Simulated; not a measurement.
System: TiO2.

The calculation's input:

```
crystal:
  lattice:
    - [-5.097444405, 5.097444405, 1.48372277]
    - [5.097444405, -5.097444405, 1.48372277]
    - [5.097444405, 5.097444405, -1.48372277]
  atoms:
    - { symbol: Ti, position: [0.64445292, 0.17258691, 0.81703983] }
    - { symbol: Ti, position: [0.17258691, 0.35554708, 0.52813399] }
    - { symbol: Ti, position: [0.82741309, 0.64445292, 0.47186601] }
    - { symbol: Ti, position: [0.35554708, 0.82741309, 0.18296017] }
    - { symbol: O, position: [0.83626247, 0.45898473, 0.2952472] }
    - { symbol: O, position: [0.45898473, 0.16373753, 0.62272226] }
    - { symbol: O, position: [0.54101527, 0.83626247, 0.37727774] }
    - { symbol: O, position: [0.16373753, 0.54101527, 0.7047528] }
    - { symbol: O, position: [0.15660689, 0.79096421, 0.9475711] }
    - { symbol: O, position: [0.79096421, 0.84339311, 0.63435732] }
    - { symbol: O, position: [0.84339311, 0.20903579, 0.0524289] }
    - { symbol: O, position: [0.20903579, 0.15660689, 0.36564268] }
kpoints:
  mp_grid: { grid: [8, 8, 8] }
scf:
  occupations: { method: fermi_dirac, width: 0.02 }
hamiltonian:
  xc: r2scan
  pseudopotentials: { kind: paw }
output:
  forces: true
  stress: true
  populations: true
  efg:
    quadrupole_moments_barn: { Ti: 0.247, O: -0.02558 }
    contact_densities: true
  write_density: true
  write_potential: true
  elf: true
  volumetric_format: npy
```

Launched as:

```sh
dft run input.yaml --threads 1 --pin off --max-ram 2560MiB --backend cpu --events-out ev --progress --plain --runs-dir out
```

Below, planes, directions and counts refer to the conventional cell (a = 10.19 Å, b = 10.19 Å, c = 2.97 Å, α = 90.00°, β = 90.00°, γ = 90.00°).

Space group I4/m; a cell that goes back to a database of computed crystals (as listed there, or changed since), not necessarily the ambient phase; computed without spin polarisation.

Theory: DFT, r2SCAN, plane-wave PAW, default files, scalar-relativistic.

**Predict the valence pseudo-density and electron localisation function between the atoms.**

Ti–O (1.89 Å): the density is about 0.83 e/Å³ at the midpoint; the ELF peaks at about 0.85 in the valence shell of O, 0.6 Å from its nucleus, and is about 0.25 at the midpoint (no localised pair shows between them).
Ti–O (2.01 Å): the density is about 0.61 e/Å³ at the midpoint; the ELF peaks at about 0.85 in the valence shell of O, 0.6 Å from its nucleus, and is about 0.20 at the midpoint; no shared electron pair shows on this line.

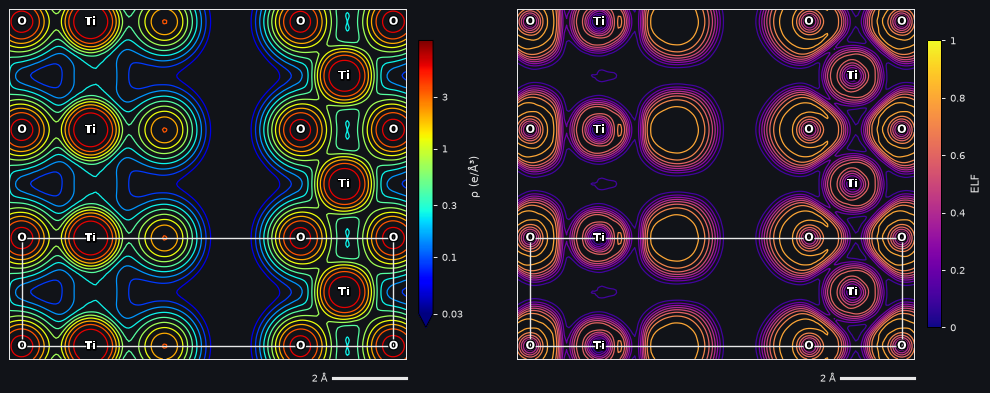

Computed valence pseudo-density and electron localisation function on the (100) plane of the conventional cell, in this order. Atoms just off the plane (O, 0.5 Å away) can leave unmarked features too.

Core electrons are frozen (PAW), and the valence fields are smoothed inside the atomic spheres.

A run of the calculation behind this (12 atoms in its input) needed 53 s on one thread of Intel Xeon 6975P-C (Granite Rapids). The host was shared, so the time is rough. The program was a development build.
